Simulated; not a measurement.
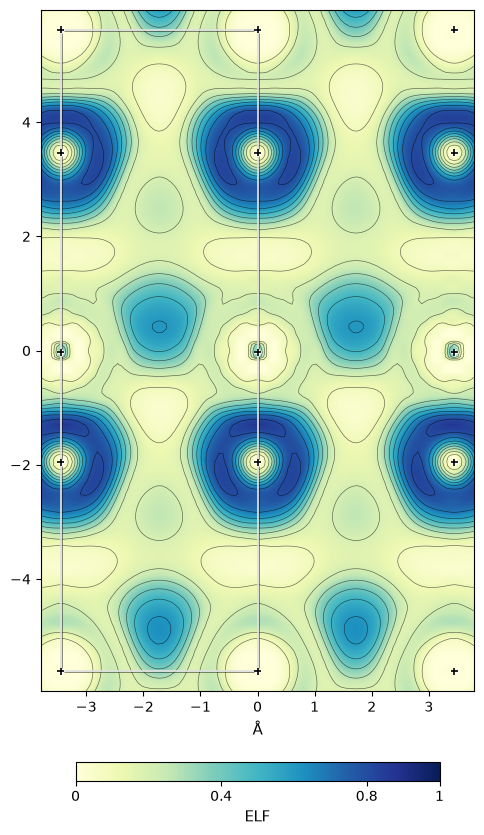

The electron localisation function on a plane through atoms (crosses mark nuclei in the plane).

Level of theory: DFT PBEsol, scalar-relativistic, plane waves, PAW.

Candidates:
A. In$_{2}$GaAs$_{3}$, a = 4.20 Å, b = 4.20 Å, c = 17.92 Å, α = 90.00°, β = 90.00°, γ = 90.00°. Space group I-4m2; a structure from a database of computed crystals, not necessarily the ambient phase.
B. In$_{3}$GaN$_{4}$, a = 3.45 Å, b = 3.45 Å, c = 11.23 Å, α = 90.00°, β = 90.00°, γ = 120.00°. Space group P3m1; a structure from a database of computed crystals, not necessarily the ambient phase.

### Which candidate gave the map?

Candidate B: In$_{3}$GaN$_{4}$ on the (100) plane of the conventional cell, which holds In, Ga and N. Ga–N (1.93 Å): the ELF peaks at about 0.85 in the valence shell of N, 0.7 Å from its nucleus, and is about 0.50 at the midpoint. In–N (2.15 Å): the ELF peaks at about 0.85 in the valence shell of N, 0.6 Å from its nucleus, and is about 0.25 at the midpoint: no localised pair shows between them.

Wall-clock times: PBEsol cell relaxation (8 atoms), 2 min on 2 threads; PBEsol single point (6 atoms), 8 min on one thread. They ran on Intel Xeon Platinum 8488C (Sapphire Rapids). Each time covers all that its run computed. The hosts were shared, so the times are rough. The program was a development build.
